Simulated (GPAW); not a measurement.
# HoAg (Pm-3m) in GPAW: convergence with plane-wave cutoff (eV)

Aim: find how far plane-wave cutoff (eV) must go before the results for HoAg settle, at PBE. This setting moves, with any that are tied to it; all else stays.

Program: GPAW 26.7.0. These are calculated values, not measurements. Logs are shortened: lines on timing, memory, paths and dates and some standing lists are left out, and cuts for length are marked. The log counts tension as positive stress, the text compression.

## (1) Starting point

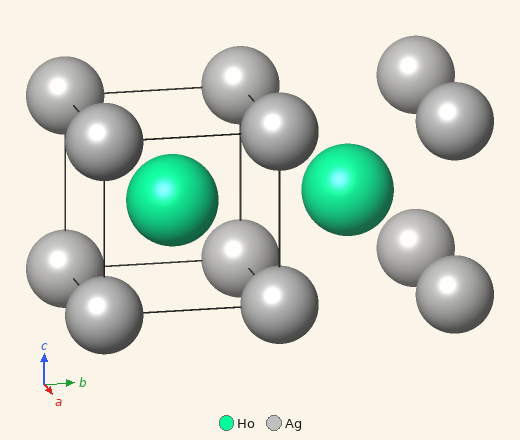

The structure, seen slightly off an axis (holmium green, silver light grey).

## (2) With plane-wave cutoff (eV) 300

run.py

```python
from ase import Atoms
from ase.dft.bandgap import bandgap
from ase.io import write
from ase.units import GPa
from gpaw import GPAW, PW

atoms = Atoms(['Ho', 'Ag'],
              cell=[[3.6, 0.0, 0.0],
                    [0.0, 3.6, 0.0],
                    [0.0, 0.0, 3.6]],
              scaled_positions=[[0.5, 0.5, 0.5],
                                [0.0, 0.0, 0.0]],
              pbc=True)
atoms.set_initial_magnetic_moments([4.0, 0.0])

calc = GPAW(mode=PW(300),
            xc='PBE',
            kpts={'size': (6, 6, 6), 'gamma': True},
            occupations={'name': 'fermi-dirac', 'width': 0.05},
            nbands=36,
            convergence={'density': 1e-05, 'energy': 1e-05},
            maxiter=100,
            txt='gpaw.txt')
atoms.calc = calc
energy = atoms.get_potential_energy()
forces = atoms.get_forces()
stress = atoms.get_stress()
calc.write('gs.gpw')
write('result.traj', atoms)
print(f'Energy: {energy:.6f} eV')
print('Forces (eV/A):')
print(forces.round(4))
print('Stress (GPa):', (stress / GPa).round(3))
print('Moments:', calc.get_magnetic_moments().round(3))
print('Fermi level:', round(calc.get_fermi_level(), 4), 'eV')
print(f'Gap: {bandgap(calc)[0]:.4f} eV, direct: {bandgap(calc, direct=True)[0]:.4f} eV')
```

Potentials or basis: GPAW PAW data sets (gpaw-data 1.2.1), pw.

On the command line:

```bash
OMP_NUM_THREADS=1 python run.py
```

Run time: 35 s. Hardware: 1 thread of Arm Neoverse V1, shared host; peak memory 0.16 GiB.

What came out:

- Free energy: -6.7217 eV
- Pressure: 1.2 GPa
- Band gap on the k mesh: none (metal or under the smearing width)
- Net moment: 3.58 μB per cell
- Site moments: Ho +3.50; Ag +0.00 μB

## (3) With plane-wave cutoff (eV) 350

Changes to run.py since step 2:

```diff
@@ -15,3 +15,3 @@
 
-calc = GPAW(mode=PW(300),
+calc = GPAW(mode=PW(350),
             xc='PBE',
```

Potentials or basis: GPAW PAW data sets (gpaw-data 1.2.1), pw.

On the command line:

```bash
OMP_NUM_THREADS=1 python run.py
```

Wall time 38 s (1 thread of Arm Neoverse V1, shared host); peak memory 0.17 GiB.

Results:

```yaml
Free_energy: -6.9034 eV
Pressure: 0.7 GPa
Band_gap_on_the_k_mesh: none (metal or under the smearing width)
Net_moment: 3.57 μB per cell
Site_moments: Ho +3.49; Ag +0.00 μB
```

## (4) With plane-wave cutoff (eV) 400

Changes to run.py since step 3:

```diff
@@ -15,3 +15,3 @@
 
-calc = GPAW(mode=PW(350),
+calc = GPAW(mode=PW(400),
             xc='PBE',
```

On the command line:

```bash
OMP_NUM_THREADS=1 python run.py
```

Wall time 62 s (1 thread of Arm Neoverse V1, shared host); peak memory 0.18 GiB.

What came out:

* Free energy: -7.0795 eV
* Pressure: 1.2 GPa
* Band gap on the k mesh: none (metal or under the smearing width)
* Net moment: 3.56 μB per cell
* Site moments: Ho +3.49; Ag +0.00 μB

## (5) With plane-wave cutoff (eV) 500

Changes to run.py since step 4:

```diff
@@ -15,3 +15,3 @@
 
-calc = GPAW(mode=PW(400),
+calc = GPAW(mode=PW(500),
             xc='PBE',
```

On the command line:

```bash
OMP_NUM_THREADS=1 python run.py
```

It took 57 s on 1 thread of Arm Neoverse V1, shared host; peak memory 0.19 GiB.

Results:

* Free energy: -7.2359 eV
* Pressure: 3.5 GPa
* Band gap on the k mesh: none (metal or under the smearing width)
* Net moment: 3.55 μB per cell
* Site moments: Ho +3.48; Ag +0.00 μB

## (6) With plane-wave cutoff (eV) 600

Changes to run.py since step 5:

```diff
@@ -15,3 +15,3 @@
 
-calc = GPAW(mode=PW(500),
+calc = GPAW(mode=PW(600),
             xc='PBE',
```

Potentials or basis: GPAW PAW data sets (gpaw-data 1.2.1), pw.

On the command line:

```bash
OMP_NUM_THREADS=1 python run.py
```

Run time: 91 s. Hardware: 1 thread of Arm Neoverse V1, shared host; peak memory 0.21 GiB.

Results (log left out):

| Item | Value |
| --- | --- |
| Free energy | -7.2476 eV |
| Pressure | 3.8 GPa |
| Band gap on the k mesh | none (metal or under the smearing width) |
| Net moment | 3.55 μB per cell |
| Site moments | Ho +3.48; Ag +0.00 μB |

## (7) With plane-wave cutoff (eV) 700

Changes to run.py since step 6:

```diff
@@ -15,3 +15,3 @@
 
-calc = GPAW(mode=PW(600),
+calc = GPAW(mode=PW(700),
             xc='PBE',
```

On the command line:

```bash
OMP_NUM_THREADS=1 python run.py
```

It took 1.9 min on 1 thread of Arm Neoverse V1, shared host; peak memory 0.23 GiB.

The run converged. Its results:

```yaml
Free_energy: -7.2630 eV
Pressure: 3.7 GPa
Band_gap_on_the_k_mesh: none (metal or under the smearing width)
Net_moment: 3.55 μB per cell
Site_moments: Ho +3.48; Ag +0.00 μB
```

## (8) With plane-wave cutoff (eV) 800

Changes to run.py since step 7:

```diff
@@ -15,3 +15,3 @@
 
-calc = GPAW(mode=PW(700),
+calc = GPAW(mode=PW(800),
             xc='PBE',
```

On the command line:

```bash
OMP_NUM_THREADS=1 python run.py
```

It took 2 min on 1 thread of Arm Neoverse V1, shared host; peak memory 0.25 GiB.

The run converged. Its results:

```yaml
Free_energy: -7.2725 eV
Pressure: 3.9 GPa
Band_gap_on_the_k_mesh: none (metal or under the smearing width)
Net_moment: 3.55 μB per cell
Site_moments: Ho +3.48; Ag +0.00 μB
```

## (9) With plane-wave cutoff (eV) 1000

Changes to run.py since step 8:

```diff
@@ -15,3 +15,3 @@
 
-calc = GPAW(mode=PW(800),
+calc = GPAW(mode=PW(1000),
             xc='PBE',
```

Potentials or basis: GPAW PAW data sets (gpaw-data 1.2.1), pw.

On the command line:

```bash
OMP_NUM_THREADS=1 python run.py
```

It took 2.8 min on 1 thread of Arm Neoverse V1, shared host; peak memory 0.29 GiB.

The run converged. Its results:

```
Free energy            : -7.2755 eV
Pressure               : 3.9 GPa
Band gap on the k mesh : none (metal or under the smearing width)
Net moment             : 3.55 μB per cell
Site moments           : Ho +3.48; Ag +0.00 μB
```

## (10) With plane-wave cutoff (eV) 1200

Changes to run.py since step 9:

```diff
@@ -15,3 +15,3 @@
 
-calc = GPAW(mode=PW(1000),
+calc = GPAW(mode=PW(1200),
             xc='PBE',
```

Potentials or basis: GPAW PAW data sets (gpaw-data 1.2.1), pw.

On the command line:

```bash
OMP_NUM_THREADS=1 python run.py
```

gpaw.txt:

```text
__  _  _
 | _ |_)|_||  |
 |__||  | ||/\| - 26.7.0

Input parameters:
  mode=PW(ecut=1200.0),
  convergence={'density': 1e-05, 'energy': 1e-05},
  kpts=MonkhorstPack(size=(6, 6, 6), gamma=True),
  maxiter=100,
  nbands=36,
  occupations=Occupations(name='fermi-dirac', width=0.05),
  xc=XC(name='PBE')

Diagonalizing LCAO Hamiltonian
Converting LCAO to pw mode
   .--------.
  /|        |
 * |        |
 | |  Ho    |
 | .--------.
 |/        /
 Ag-------*

Atoms  # Å, Bohr magnetons
|   | symbol |        x |        y |        z |    initial magnetic moments |
|---|--------|----------|----------|----------|-----------------------------|
| 0 |     Ho | 1.800000 | 1.800000 | 1.800000 | ( 0.0000,  0.0000,  4.0000) |
| 1 |     Ag | 0.000000 | 0.000000 | 0.000000 | ( 0.0000,  0.0000,  0.0000) |

Unit cell  # Å
| periodic |        x |        y |        z |  lengths |    angles |
|----------|----------|----------|----------|----------|-----------|
|      yes | 3.600000 | 0.000000 | 0.000000 | 3.600000 | 90.000000 |
|      yes | 0.000000 | 3.600000 | 0.000000 | 3.600000 | 90.000000 |
|      yes | 0.000000 | 0.000000 | 3.600000 | 3.600000 | 90.000000 |

Number of symmetries: 48
Symmetry operations  # r_c * U_cc + t_c -> r_c
|    | kind |            matrix            |
|----|------|------------------------------|
|  0 |  E   |  1, 0, 0,  0, 1, 0,  0, 0, 1 |
|  1 |  σ   |  1, 0, 0,  0, 1, 0,  0, 0,-1 |
|  2 |  σ   |  1, 0, 0,  0, 0, 1,  0, 1, 0 |
|  3 |  C4  |  1, 0, 0,  0, 0, 1,  0,-1, 0 |
|  4 |  C4  |  1, 0, 0,  0, 0,-1,  0, 1, 0 |
|  5 |  σ   |  1, 0, 0,  0, 0,-1,  0,-1, 0 |
|  6 |  σ   |  1, 0, 0,  0,-1, 0,  0, 0, 1 |
|  7 |  C2  |  1, 0, 0,  0,-1, 0,  0, 0,-1 |
|  8 |  σ   |  0, 1, 0,  1, 0, 0,  0, 0, 1 |
|  9 |  C2  |  0, 1, 0,  1, 0, 0,  0, 0,-1 |
| 10 |  C3  |  0, 1, 0,  0, 0, 1,  1, 0, 0 |
| 11 |  S6  |  0, 1, 0,  0, 0, 1, -1, 0, 0 |
| 12 |  S6  |  0, 1, 0,  0, 0,-1,  1, 0, 0 |
| 13 |  C3  |  0, 1, 0,  0, 0,-1, -1, 0, 0 |
| 14 |  C4  |  0, 1, 0, -1, 0, 0,  0, 0, 1 |
| 15 |  S4  |  0, 1, 0, -1, 0, 0,  0, 0,-1 |
| 16 |  C3  |  0, 0, 1,  1, 0, 0,  0, 1, 0 |
| 17 |  S6  |  0, 0, 1,  1, 0, 0,  0,-1, 0 |
| 18 |  σ   |  0, 0, 1,  0, 1, 0,  1, 0, 0 |
| 19 |  C4  |  0, 0, 1,  0, 1, 0, -1, 0, 0 |
| 20 |  C2  |  0, 0, 1,  0,-1, 0,  1, 0, 0 |
| 21 |  S4  |  0, 0, 1,  0,-1, 0, -1, 0, 0 |
| 22 |  S6  |  0, 0, 1, -1, 0, 0,  0, 1, 0 |
| 23 |  C3  |  0, 0, 1, -1, 0, 0,  0,-1, 0 |
| 24 |  S6  |  0, 0,-1,  1, 0, 0,  0, 1, 0 |
| 25 |  C3  |  0, 0,-1,  1, 0, 0,  0,-1, 0 |
| 26 |  C4  |  0, 0,-1,  0, 1, 0,  1, 0, 0 |
| 27 |  σ   |  0, 0,-1,  0, 1, 0, -1, 0, 0 |
| 28 |  S4  |  0, 0,-1,  0,-1, 0,  1, 0, 0 |
| 29 |  C2  |  0, 0,-1,  0,-1, 0, -1, 0, 0 |
| 30 |  C3  |  0, 0,-1, -1, 0, 0,  0, 1, 0 |
| 31 |  S6  |  0, 0,-1, -1, 0, 0,  0,-1, 0 |
| 32 |  C4  |  0,-1, 0,  1, 0, 0,  0, 0, 1 |
| 33 |  S4  |  0,-1, 0,  1, 0, 0,  0, 0,-1 |
| 34 |  S6  |  0,-1, 0,  0, 0, 1,  1, 0, 0 |
| 35 |  C3  |  0,-1, 0,  0, 0, 1, -1, 0, 0 |
| 36 |  C3  |  0,-1, 0,  0, 0,-1,  1, 0, 0 |
| 37 |  S6  |  0,-1, 0,  0, 0,-1, -1, 0, 0 |
| 38 |  σ   |  0,-1, 0, -1, 0, 0,  0, 0, 1 |
[... 116 lines left out ...]
density mixing:
  MSR1-Mixer
  Pratt-step length: 0.05
  Maximum mixing coefficient: 0.75
  Old densities: 10
  SVD Regularization: 0.005
  Good broyden scale: 1.0
  Trust region scale: 1.0
  Backstep threshold: 4.0
  History deletion threshold: 6.0
  Fourier metric: weight=20.0, sigma=0.015

occupation numbers:
  Fermi-Dirac:
    width: 0.0500  # eV

poisson solver:
  ecut: 9600.0  # eV

xc functional:
  name: PBE with 2 nearest neighbor stencil

convergence criteria:
- Maximum integral of absolute [dens]ity change: 1e-05 electrons / valence electron
- Maximum [total energy] change in last 3 cyles: 1e-05 eV / valence electron
- Maximum integral of absolute [eigenst]ate change: 4e-08 eV^2 / valence electron
maximum number of iterations: 100

SCF iterations
|iter     | |      energy | eigst |  dens |  magmom |
|---------|-|-------------|-------|-------|---------|
|iter:   1| |  -25.545158 | +0.68 |       |  +3.8309|
|iter:   2| |   -8.056468 | -1.08 | -0.53 |  +3.6586|
|iter:   3| |   -7.589395 | -1.84 | -1.05 |  +3.5691|
|iter:   4| |   -7.369751 | -3.21 | -1.07 |  +3.5902|
|iter:   5| |   -7.268535 | -3.48 | -1.22 |  +3.6068|
|iter:   6| |   -7.203284 | -2.77 | -1.33 |  +3.6552|
|iter:   7| |   -7.228075 | -3.46 | -1.68 |  +3.6867|
|iter:   8| |   -7.248081 | -3.52 | -1.62 |  +3.7071|
|iter:   9| |   -7.180742 | -3.25 | -1.48 |  +3.6627|
|iter:  10| |   -7.180274 | -4.79 | -2.18 |  +3.6441|
|iter:  11| |   -7.178853 | -4.16 | -2.14 |  +3.5833|
|iter:  12| |   -7.178743 | -5.82 | -2.74 |  +3.5799|
|iter:  13| |   -7.178822c| -7.00 | -3.27 |  +3.5709|
|iter:  14| |   -7.178921c| -6.41 | -3.40 |  +3.5539|
|iter:  15| |   -7.178925c| -7.91c| -3.73 |  +3.5522|
|iter:  16| |   -7.178939c| -7.83c| -3.93 |  +3.5517|
|iter:  17| |   -7.178933c| -8.47c| -4.30 |  +3.5510|
|iter:  18| |   -7.178933c| -8.90c| -4.88 |  +3.5510|
|iter:  19| |   -7.178933c| -9.30c| -5.15c|  +3.5510|

Converged in 19 steps
Energy contributions relative to reference atoms: (reference = -487904.785866)

Energy contributions:
  Kinetic:         -50.706531
  Coulomb:          45.024898
  Zero:              1.121662
  External:          0.000000
  Xc:               -2.519455
  Entropy:          -0.199015
  Spinorbit:         0.000000
  ----------------------------
  Free energy:      -7.278440
  Extrapolated:     -7.178933

dipole moment: (-11.394870, -11.394870, -11.394870)  # |e|*Ang

Total magnetic moment: (0.000000, 0.000000, 3.551021)

Local magnetic moments
|        x |        y |        z |
|----------|----------|----------|
| 0.000000 | 0.000000 | 3.482373 |  # Ho   0
| 0.000000 | 0.000000 | 0.003789 |  # Ag   1

Fermi level: 8.811
Eigenvalues  # (at kpt = [0.000, 0.000, 0.000])
| band index |      eig [eV] | occ [0-1] |      eig [eV] | occ [0-1] |
|------------|---------------|-----------|---------------|-----------|
|          0 |       -47.185 |     1.000 |       -47.181 |     1.000 |
|        ... |               |           |               |           |
|         12 |         4.122 |     1.000 |         4.129 |     1.000 |
|         13 |         6.075 |     1.000 |         8.775 |     0.671 |
|         14 |         6.103 |     1.000 |         8.775 |     0.671 |
|         15 |         6.103 |     1.000 |         8.775 |     0.671 |
|         16 |         6.103 |     1.000 |         8.779 |     0.653 |
|         17 |         6.188 |     1.000 |         8.779 |     0.653 |
|         18 |         6.188 |     1.000 |         8.779 |     0.653 |
|         19 |         6.188 |     1.000 |         8.861 |     0.268 |
|         20 |         9.990 |     0.000 |        10.266 |     0.000 |
|         21 |         9.990 |     0.000 |        10.266 |     0.000 |
|         22 |        14.320 |     0.000 |        14.787 |     0.000 |
|         23 |        14.320 |     0.000 |        14.787 |     0.000 |
|         24 |        14.320 |     0.000 |        14.787 |     0.000 |
|         25 |        15.064 |     0.000 |        15.251 |     0.000 |
|         26 |        15.064 |     0.000 |        15.251 |     0.000 |
|        ... |               |           |               |           |
|         35 |        31.010 |     0.000 |        31.198 |     0.000 |

No gap
No difference between direct/indirect transitions

Forces  # eV/Ang
|       x |       y |       z |
|---------|---------|---------|
| 0.00000 | 0.00000 | 0.00000 |  # Ho   0
| 0.00000 | 0.00000 | 0.00000 |  # Ag   1

Stress tensor  # eV/Ang^3
|         x |         y |         z |
|-----------|-----------|-----------|
| -0.024623 |  0.000000 |  0.000000 |
|  0.000000 | -0.024623 |  0.000000 |
|  0.000000 |  0.000000 | -0.024623 |

# Writing to gs.gpw (mode='')
```

stdout:

```text
Energy: -7.178933 eV
Forces (eV/A):
[[0. 0. 0.]
 [0. 0. 0.]]
Stress (GPa): [-3.945 -3.945 -3.945  0.     0.     0.   ]
Moments: [3.482 0.004]
Fermi level: 8.8108 eV
Gap: 0.0000 eV, direct: 0.0000 eV
```

It took 3.7 min on 1 thread of Arm Neoverse V1, shared host; peak memory 0.34 GiB.

Results:

```yaml
Free_energy: -7.2784 eV
Pressure: 3.9 GPa
Band_gap_on_the_k_mesh: none (metal or under the smearing width)
Net_moment: 3.55 μB per cell
Site_moments: Ho +3.48; Ag +0.00 μB
```

## (11) Result

| plane-wave cutoff (eV) | energy less the tightest run, at zero smearing (meV/atom) | pressure (GPa) | largest site moment (μB) | SCF cycles | CPU time (s) | peak memory (GiB) |
| --- | --- | --- | --- | --- | --- | --- |
| 300 | 278.23 | 1.24 | 3.50 | 18 | 35 | 0.16 |
| 350 | 187.40 | 0.73 | 3.49 | 19 | 38 | 0.17 |
| 400 | 99.36 | 1.16 | 3.49 | 20 | 62 | 0.18 |
| 500 | 21.26 | 3.46 | 3.48 | 19 | 57 | 0.19 |
| 600 | 15.41 | 3.81 | 3.48 | 19 | 91 | 0.21 |
| 700 | 7.72 | 3.68 | 3.48 | 19 | 110 | 0.23 |
| 800 | 2.95 | 3.89 | 3.48 | 19 | 120 | 0.25 |
| 1000 | 1.45 | 3.88 | 3.48 | 19 | 170 | 0.29 |
| 1200 | 0.00 | 3.95 | 3.48 | 19 | 220 | 0.34 |

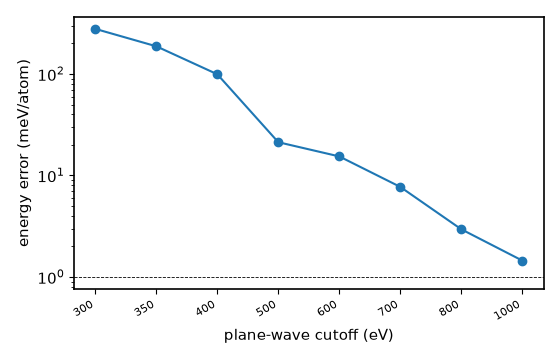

Size of the energy error against the tightest run, which is left out; errors under 0.01 meV/atom are drawn at 0.01, and the dashed line marks 1 meV/atom.

Against the tightest run, the pressure stays within 0.1 GPa from 800 on; the largest site moment stays within 0.02 μB from 300 on. Not settled before the last step: the energy (to 1 meV/atom). The tightest run that finished is the yardstick and may itself not be fully converged.

Caveats: one-centre terms of the f shell are cut off; the magnetic or orbital state may not be the lowest; spin-orbit coupling is left out, which moves the levels of the heavy elements; without U or exact exchange the open f shell lies at the Fermi level, which spoils levels, moments and volumes.
